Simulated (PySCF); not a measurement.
## SiC: 7 runs along one coordinate

System: SiC (F-43m, 2 atoms in the cell).
Method: Kohn-Sham DFT of a periodic cell in Gaussian orbitals, LDA, DZVP-MOLOPT-SR/GTH-PBE, no spin polarisation (PySCF 2.14.0).

The 7 runs differ only in the geometry, by an even scaling of the cell at fixed fractional positions. The structure derives from an entry of the Crystallography Open Database.

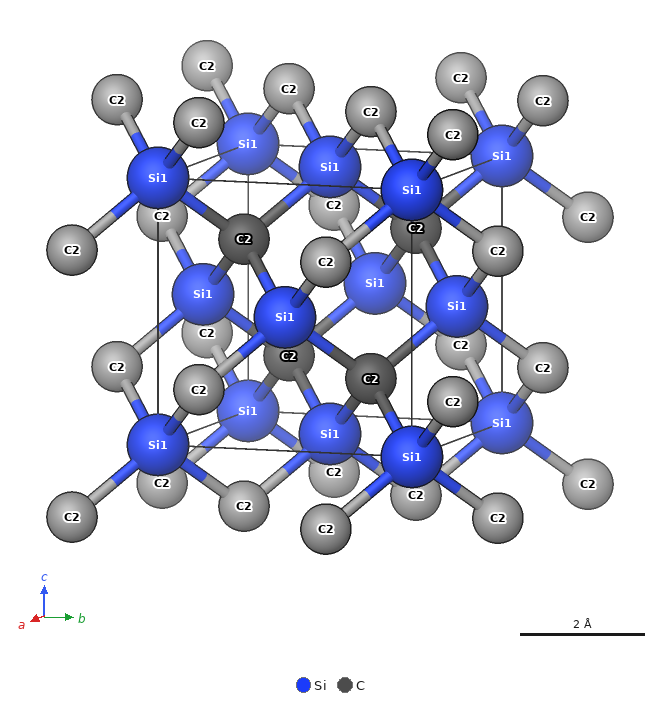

Figure 1. The structure of run 4 (ball-and-stick view of the cell 4 times as large as that of the calculation, set on its symmetry axes, seen slightly off an axis; neighbours outside the cell are drawn fainter; atoms are numbered from 1 in the order of the input). An atom can appear more than once, as a periodic image.

## Input of run 4
```python
import json
import numpy as np
from pyscf.pbc import gto, scf, dft, df

cell = gto.Cell()
cell.basis = 'DZVP-MOLOPT-SR-GTH-q4'
cell.pseudo = 'GTH-PBE-q4'
cell.fromfile('SiC.cif')
cell.ke_cutoff = 168  # hartree
cell.exp_to_discard = 0.02
cell.precision = 1e-08
cell.space_group_symmetry = True
cell.symmorphic = False
cell.max_memory = 5880  # MB
cell.verbose = 4
cell.build()

res = {}
kpts = cell.make_kpts([3, 3, 3], space_group_symmetry=True, time_reversal_symmetry=True)
cell.space_group_symmetry = False  # the mesh holds the operations; no search on the supercells of the integral code
mf = dft.KRKS(cell, kpts, xc='LDA_X,LDA_C_PW')
mf = mf.multigrid_numint()
mf = mf.smearing(sigma=0.00183747, method='fermi')  # hartree
mf.conv_tol = 1e-07
mf.max_cycle = 60

mf.kernel()
res.update(converged=bool(mf.converged), e_tot=mf.e_tot, nelec=cell.nelectron, nao=cell.nao, mesh=list(map(int, cell.mesh)), a=cell.lattice_vectors().tolist(), coords=cell.atom_coords().tolist(),
           mo_energy=[np.real(x).tolist() for x in mf.mo_energy], mo_occ=[np.real(x).tolist() for x in mf.mo_occ])
res.update(e_free=mf.e_free, e_zero=mf.e_zero)
res.update(kpts=kpts.kpts_scaled_ibz.tolist(), weights=kpts.weights_ibz.tolist())
res['parts'] = {k: float(np.real(v)) for k, v in mf.scf_summary.items() if np.isscalar(v)}
json.dump(res, open('results.json', 'w'))
if not mf.converged:
    raise SystemExit('SCF not converged')

print('levels (eV)')
for i, kp in enumerate(res['kpts'][:40]):
    print('k %7.4f %7.4f %7.4f  ' % tuple(kp), ' '.join('%.3f' % (x * 27.211386) for x in res['mo_energy'][i][:9]))

mf = mf.to_khf()  # unfold to the whole mesh
kpts = mf.kpts
# Mulliken populations
dm, s = np.asarray(mf.make_rdm1()), np.asarray(mf.get_ovlp())
sites = cell.aoslice_by_atom()[:, 2:]
tot = np.einsum('kij,kji->i', dm, s).real / len(kpts)
res['mulliken'] = [cell.atom_charge(i) - tot[a0:a1].sum() for i, (a0, a1) in enumerate(sites)]
print('Mulliken charges', np.round(res['mulliken'], 5))
res['done'] = True
json.dump(res, open('results.json', 'w'))
```

## File SiC.cif of run 4
```
data_SiC
_cell_length_a 3.08157135
_cell_length_b 3.08157135
_cell_length_c 3.08157135
_cell_angle_alpha 60.00000000
_cell_angle_beta 60.00000000
_cell_angle_gamma 60.00000000
_space_group_name_H-M_alt 'P1'
_space_group_name_Hall 'P 1'
_space_group_IT_number 1
loop_
_space_group_symop_operation_xyz
'x,y,z'
loop_
_atom_site_label
_atom_site_type_symbol
_atom_site_symmetry_multiplicity
_atom_site_Wyckoff_symbol
_atom_site_fract_x
_atom_site_fract_y
_atom_site_fract_z
_atom_site_occupancy
Si1 Si 1 a 0.0000000000 0.0000000000 0.0000000000 1
C1 C 1 a 0.7500000000 0.7500000000 0.7500000000 1
```

Command:
```bash
OMP_NUM_THREADS=4 python -u run.py > log
```

Lattice vectors (Å) and fractional positions of run 4:
```
   0.000000    2.179000    2.179000
   2.179000    0.000000    2.179000
   2.179000    2.179000    0.000000
Si  0.000000  0.000000  0.000000
C   0.750000  0.750000  0.750000
```

Run 2 has the same physical settings and fractional positions; its lattice vectors (Å) are:
```
   0.000000    2.149550    2.149550
   2.149550    0.000000    2.149550
   2.149550    2.149550    0.000000
```

## Results, with one run withheld

| run | volume per atom (Å³) | free energy per atom, from the lowest run given (meV) | gap on the mesh (eV) |
| --- | --- | --- | --- |
| 1 | 9.725 | 42.06 | 2.50 |
| 2 | 9.932 | ? | ? |
| 3 | 10.139 | 7.98 | 2.47 |
| 4 | 10.346 | 1.03 | 2.46 |
| 5 | 10.553 | 0.00 | 2.44 |
| 6 | 10.760 | 4.36 | 2.43 |
| 7 | 10.967 | 13.63 | 2.41 |

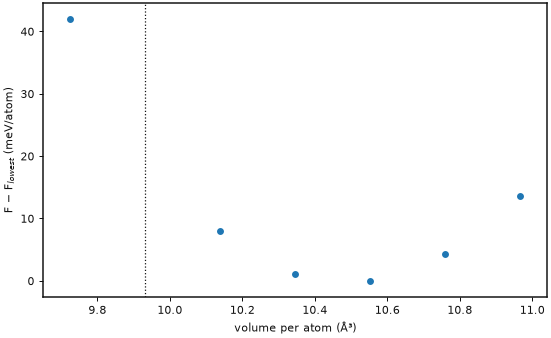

Figure 2. Free energy per atom of the runs given; the dotted line marks run 2.

What should run 2 give?

A cubic polynomial in V^(−2/3) (the Birch–Murnaghan form), fitted to the 6 runs given, misses them by under 0.01 meV per atom. With x = V^(−2/3) − 0.20986 Å⁻², it reads F = 0.19266 + 834.83 x + 3.6714e+05 x² − 2.1088e+05 x³ (meV per atom). At run 2 it gives 21.44 meV per atom, and the run itself gives 21.44. The fit has its minimum at 10.487 Å³ per atom, where V d²F/dV² gives 218 GPa: the bulk modulus at this level, since symmetry fixes the shape and the positions. The gap on the mesh goes, without turning, from 2.50 eV in run 1 to 2.41 eV in run 7; run 2 has 2.49 eV. These are gaps of this functional on this mesh, which can miss the band edges; they aren't the measured gap.

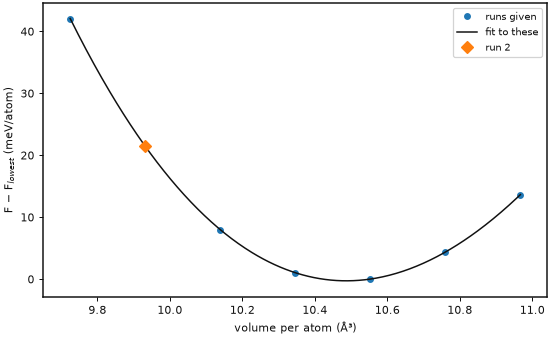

Figure 3. The fit and the withheld run.

## Output (run 2)
```
Discarded 0 diffused primitive functions, 0 contracted functions
time reversal: True
k-points in IBZ                         weights
  0:  0.000000,  0.000000,  0.000000    1/27
  1:  0.666667,  0.666667,  0.000000    6/27
  2:  0.666667,  0.666667,  0.333333    12/27
  3:  0.666667,  0.666667,  0.666667    8/27

******** <class 'pyscf.pbc.scf.smearing.SmearingKsymAdaptedKRKS'> ********
method = SmearingKsymAdaptedKRKS
initial guess = minao
damping factor = 0
level_shift factor = 0
DIIS = <class 'pyscf.scf.diis.CDIIS'>
diis_start_cycle = 1
diis_space = 8
diis_damp = 0
SCF conv_tol = 1e-07
SCF conv_tol_grad = None
SCF max_cycles = 60
direct_scf = True
direct_scf_tol = 1e-13

******** PBC SCF flags ********
N kpts (BZ) = 27
N kpts (IBZ) = 4
Exchange divergence treatment (exxdiv) = ewald
    madelung (= occupied orbital energy shift) = 0.18811720471838222
    Total energy shift due to Ewald probe charge = -1/2 * Nelec*madelung = -0.752468818874
DF object = <pyscf.pbc.df.fft.FFTDF object>
XC functionals = LDA_X,LDA_C_PW
small_rho_cutoff = 0
Uniform grid, mesh = [35 35 35]
Set gradient conv threshold to 0.000316228
nelec by numeric integration = 7.999929943120244
init E= -9.52099378279857
    sigma = 0.00183747  Optimized mu = 0.414650453376  entropy = 2.59790745799e-12
nelec by numeric integration = 8.000000000000005
    Total E(T) = -9.60400203546723  Free energy = -9.60400203546724  E0 = -9.60400203546724
cycle= 1 E= -9.60400203546723  delta_E= -0.083  |g|= 0.175  |ddm|= 5.92
    sigma = 0.00183747  Optimized mu = 0.428438575081  entropy = 2.50354972573e-08
nelec by numeric integration = 7.9999999999999964
    Total E(T) = -9.60239110153984  Free energy = -9.60239110158584  E0 = -9.60239110156284
cycle= 2 E= -9.60239110153984  delta_E= 0.00161  |g|= 0.221  |ddm|= 0.713
    sigma = 0.00183747  Optimized mu = 0.420719828808  entropy = 2.73306797407e-10
nelec by numeric integration = 8.0
    Total E(T) = -9.60759485696374  Free energy = -9.60759485696424  E0 = -9.60759485696399
cycle= 3 E= -9.60759485696374  delta_E= -0.0052  |g|= 0.00427  |ddm|= 0.355
    sigma = 0.00183747  Optimized mu = 0.420692101235  entropy = 2.58320828112e-10
nelec by numeric integration = 7.999999999999996
    Total E(T) = -9.60759688394353  Free energy = -9.60759688394401  E0 = -9.60759688394377
cycle= 4 E= -9.60759688394353  delta_E= -2.03e-06  |g|= 0.000231  |ddm|= 0.00859
    sigma = 0.00183747  Optimized mu = 0.42066234467  entropy = 2.56489808087e-10
nelec by numeric integration = 7.999999999999996
    Total E(T) = -9.60759689299781  Free energy = -9.60759689299828  E0 = -9.60759689299805
cycle= 5 E= -9.60759689299781  delta_E= -9.05e-09  |g|= 5.58e-06  |ddm|= 0.000731
    sigma = 0.00183747  Optimized mu = 0.420663069728  entropy = 2.56567674333e-10
nelec by numeric integration = 7.9999999999999964
    Total E(T) = -9.60759689299594  Free energy = -9.60759689299641  E0 = -9.60759689299618
Extra cycle  E= -9.60759689299594  delta_E= 1.87e-12  |g|= 7.11e-06  |ddm|= 2.15e-05
converged SCF energy = -9.60759689299594
levels (eV)
k  0.0000  0.0000  0.0000   -5.657 10.221 10.221 10.221 17.654 17.654 17.654 18.101 25.646
k  0.6667  0.6667  0.0000   -2.757 5.072 7.483 7.483 12.708 15.489 22.773 22.773 24.540
k  0.6667  0.6667  0.3333   -0.729 2.938 4.197 7.955 13.957 19.714 21.465 22.402 24.220
k  0.6667  0.6667  0.6667   -3.495 3.774 9.366 9.366 16.256 18.030 18.030 21.682 25.915
Mulliken charges [ 0.36332 -0.36332]
```

Notes: The mesh needn't hold the band edges, so the true gap of this method can differ. The k-point mesh may be coarse for a cell of this size, so the results may not be converged.

Timing: 7 timed runs behind this (inputs of 2 atoms) took 3.7 to 4.7 min of wall time each (median 4.3 min), on 4 threads of Intel Xeon at 2.5 GHz (Skylake/Cascade Lake). The hosts were shared with other jobs.
